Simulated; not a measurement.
System: ZnCdTe₂, space group R3m (No. 160).

Starting cell:
```xyz
12
Lattice="-4.5199 0.0000 0.0000 -2.2600 -3.9144 0.0000 0.0000 0.0000 22.2548" Properties=species:S:1:pos:R:3 pbc="T T T"
Zn   -4.5199   -2.6096   12.5924
Zn   -4.5199    0.0000    5.1741
Zn   -2.2600   -1.3048   20.0106
Cd   -4.5199   -2.6096    1.4252
Cd   -4.5199    0.0000   16.2617
Cd   -2.2600   -1.3048    8.8434
Te   -4.5199   -2.6096   20.8285
Te   -4.5199    0.0000   13.4103
Te   -2.2600   -1.3048    5.9920
Te   -4.5199   -2.6096    9.9202
Te   -4.5199    0.0000    2.5020
Te   -2.2600   -1.3048   17.3385
```

Method: rigid opening of a crystal across a plane by lengthening cell vector c along the normal, one cut a cell, unrelaxed, by plane-wave density functional theory with PAW datasets, free energies less that of the undisturbed cell; scalar-relativistic. Level: PBE, no spin polarisation.

| setting | value |
| --- | --- |
| wave cutoff | 420 eV |
| k mesh | 7×7×2 |
| occupations | Gaussian |
| smearing width | 0.05 eV |
| k shift | (0, 0, 0) (mesh steps) |
| start | relaxed |
| height of the cut | 0 (fraction of cell vector c) |

Predict the separation energy and traction against opening. The opening takes the values 0.0, 0.5, 1.0, 3.0 Å.

The separation energy rises from 0.0 mJ/m² at opening 0.0 Å to 1331.6 mJ/m² at 3.0 Å. The traction goes from −0.03 GPa at opening 0.0 Å to 1.04 GPa at 3.0 Å, not monotonically, with a high of 7.62 GPa at 0.5 Å.

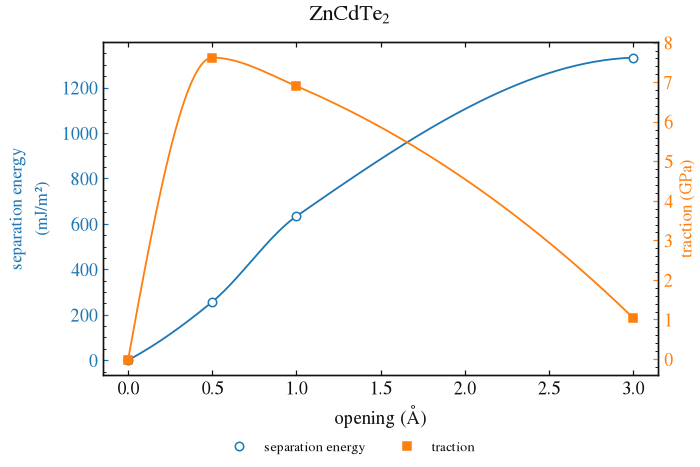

Caveats: gap closes along the scan on a mesh chosen for the insulator; odd k mesh can miss points on the zone edge.

Cost: 4 of the runs behind this (PBE single point; inputs of 12 atoms) took 30 to 67 s of wall time each, on 2 threads of Intel Xeon at 2.8 GHz (Skylake/Cascade Lake). Launch command: `dft run input.yaml --threads 2 --pin off --max-ram 5120MiB --backend cpu --events-out ev --progress --plain --runs-dir out`. The hosts were shared, so the times are rough. The program was a development build.
